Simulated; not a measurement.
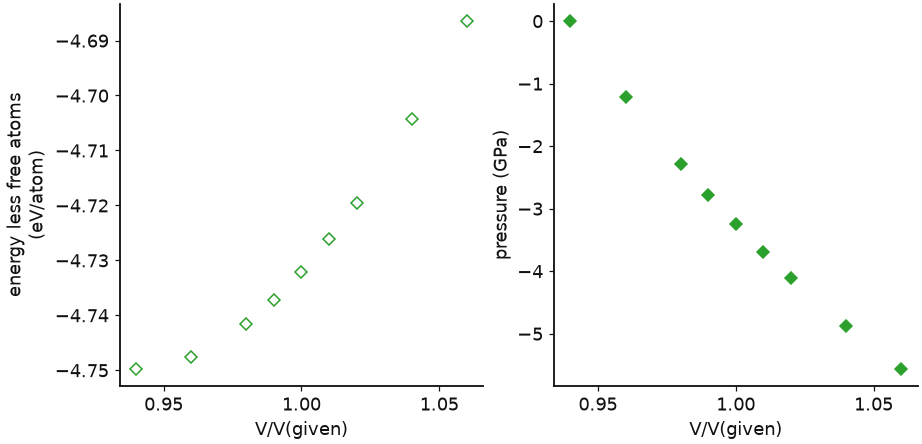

Calculation: periodic Kohn-Sham DFT of a crystal at fixed atoms, scaled to the stated factor times the given cell; pressure positive in compression, energy less spherical unpolarised free atoms. Level: LDA.

| setting | value |
| --- | --- |
| method | all-electron LAPW |
| relativity | scalar |
| k mesh | 9×9×9 |
| occupations | Fermi–Dirac |
| smearing width | 0.02 eV |
| basis error target | 0.25 (meV/atom) |
| nucleus | Gaussian |

Cell as given: a = 4.257 Å, b = 4.257 Å, c = 4.257 Å, α = 60.00°, β = 60.00°, γ = 60.00°; 2 atoms.

Figure. Energy less free atoms and pressure against V/V(given) for SnSe, space group Fm-3m (No. 225).

V(given) is 27.27 Å³/atom.

The energy less free atoms rises from −4.7497 eV/atom at V/V(given) 0.94 to −4.6865 eV/atom at 1.06. The pressure falls from −0.005 GPa at V/V(given) 0.94 to −5.558 GPa at 1.06.

Note: small gap, it may come from the mesh; the volumes run don't bracket the minimum of the energy, so any equilibrium value is extrapolated.

Input of one of the runs behind the figure:
```
crystal:
  lattice:
    - [0.0, 3.01, 3.01]
    - [3.01, 0.0, 3.01]
    - [3.01, 3.01, 0.0]
  atoms:
    - { symbol: Sn, position: [0.0, 0.0, 0.0] }
    - { symbol: Se, position: [0.5, 0.5, 0.5] }
kpoints:
  mp_grid: { grid: [9, 9, 9] }
  band_path:
    path:
      - [0.0, 0.0, 0.0]
      - [0.5, 0.0, 0.5]
      - [0.625, 0.25, 0.625]
      - [0.375, 0.375, 0.75]
      - [0.0, 0.0, 0.0]
      - [0.5, 0.5, 0.5]
      - [0.5, 0.25, 0.75]
      - [0.5, 0.0, 0.5]
    npoints: 14
scf:
  occupations: { method: fermi_dirac, width: 0.02 }
hamiltonian:
  xc: lda
  pseudopotentials: { kind: all_electron, lapw: { basis_error: 0.00025 } }
output:
  forces: true
  stress: true
  eigenvalues: true
  populations: true
  dos: { projected: true, de: 0.2, e_range: [-14, 8] }
```

Launched with:
```bash
dft run input.yaml --threads 1 --pin off --max-ram 3072MiB --backend cpu --events-out ev --progress --plain --runs-dir out
```

Time and hardware: 9 timed runs behind this (inputs of 2 atoms) needed 9.1 to 17 s of wall time each (median 12 s), on one thread of Intel Xeon Platinum 8375C (Ice Lake) or Intel Xeon Platinum 8488C (Sapphire Rapids). The hosts were shared, so the times are rough. The program was a development build.
